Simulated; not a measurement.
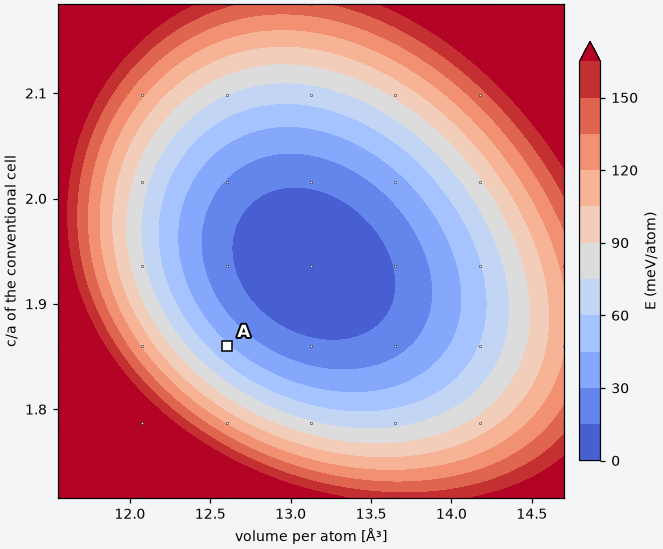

TaN (P6_3mc, No. 186; 4 atoms in the cell). The energy is mapped over volume and the cell's shape. Coordinates scanned: (1) volume per atom; (2) c/a of the conventional cell. Nothing is relaxed (fractional coordinates fixed). The scan uses a 7 × 7 grid. Points are written as (first, second). Energies: meV/atom, counted from the lowest grid point. Theory: DFT PBE, scalar-relativistic, plane waves, PAW. Settings: cutoff 520 eV, k-mesh 18×18×8 in the order of the run's cell vectors, gaussian smearing 0.15 eV, no spin polarisation.

Drawn: filled contours, dots at the grid points, one colour for all values above the top of the scale, the point A. Between grid points the surface is interpolated.

Is A at rest? If not, where is it pushed?

Answer. A, at (12.60 Å³, 1.860), is not a stationary point. The computed force is 92 meV/atom for each Å³ towards larger values of volume per atom and 670 meV/atom for each unit towards larger values of c/a of the conventional cell.

PAW datasets: the set soft_1.

Cost: the run behind this (4 atoms in its input) took 19 min (wall time) on 2 threads of Arm Neoverse N1. The command was `dft run input.yaml --threads 2 --pin off --max-ram 4096MiB --backend cpu --events-out ev --progress --plain --runs-dir out`. The host was shared with other jobs. The program was a development build.
